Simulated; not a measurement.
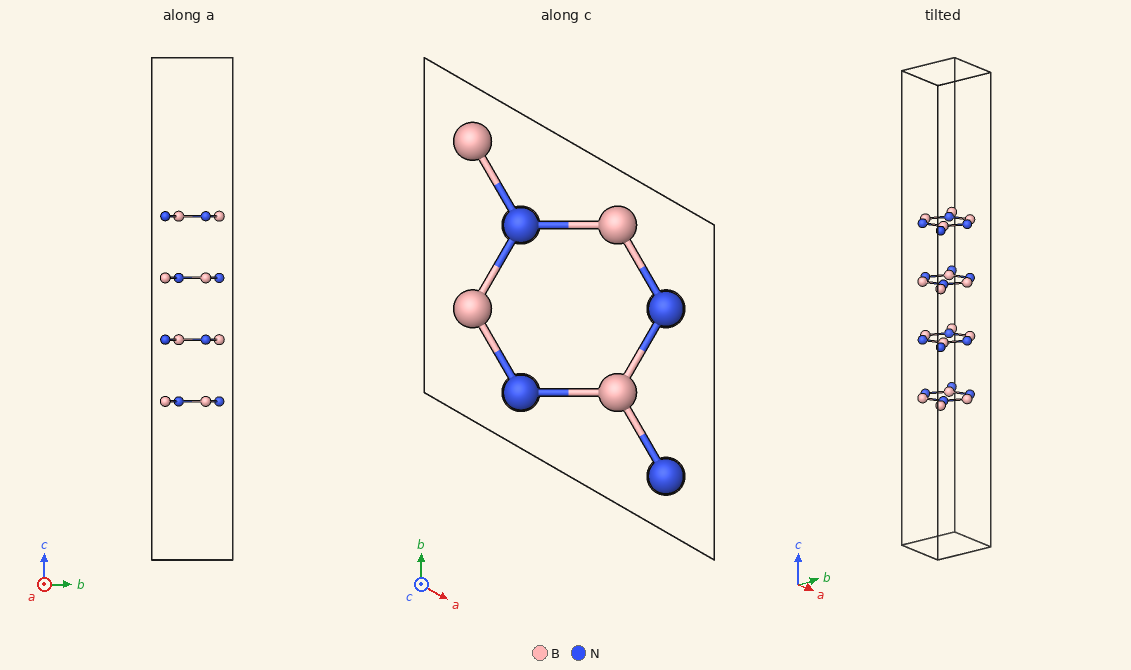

A ball-and-stick rendering, viewed along the a axis, along the c axis and slightly off an axis. The simulation cell is drawn as a box.

Explain the picture.

The compound is BN. Cell content: 16 B, 16 N, that is 16 formula units. B bonds to three N in a trigonal planar arrangement. Around each N lie three B in a trigonal planar arrangement. The contacts within bonding distance build BN layers parallel to (001).

Origin of the cell: a structure based on an entry of the Crystallography Open Database, from which, or from its relaxed cell, a slab was cut. The atoms were relaxed in a fixed cell with DFT PBE+D3(BJ), scalar-relativistic, plane waves, PAW, but for 16 held in place.

Run time: a run of the PBE+D3(BJ) relaxation behind this needed 19 s of wall time on 4 threads of Intel Xeon 6975P-C (Granite Rapids). Shared host; development build.
